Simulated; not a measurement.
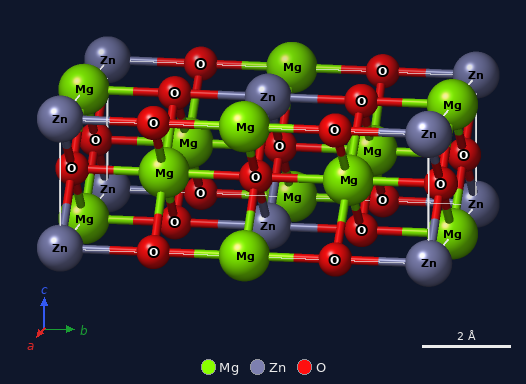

Drawn in the ball-and-stick manner and seen slightly off an axis. The conventional unit cell is outlined; an atom on or near a face, edge or corner is repeated at each equivalent position.

The cell is given by a = 6.05 Å, b = 8.55 Å, c = 3.03 Å, α = 90.00°, β = 90.00°, γ = 90.00°.

The composition is Mg₃ZnO₄.

Q: What lattice type does the structure have?

A: Base-centred orthorhombic.

Q: Give the space group.

A: Cmmm (No. 65), with Mg on 2b, Mg on 4f, Zn on 2a, O on 4i and O on 4h.

Q: What is Mg bonded to?

A: Each Mg has six O in an octahedral arrangement at about 2.1 Å.

The structure was taken from a structure listed in the Materials Project. Earlier steps of the study may have refined or changed the cell and positions. It went into a calculation with the program.

At this level of theory the cell isn't at rest (stretched, at -6 GPa), so its distances can differ from those at equilibrium, the more so the softer the solid.

Run time: a run of the PBEsol single point behind this (8 atoms in its input) took 2.9 s on 4 threads of Arm Neoverse N1. The host was shared, so the time is rough. The program was a development build.
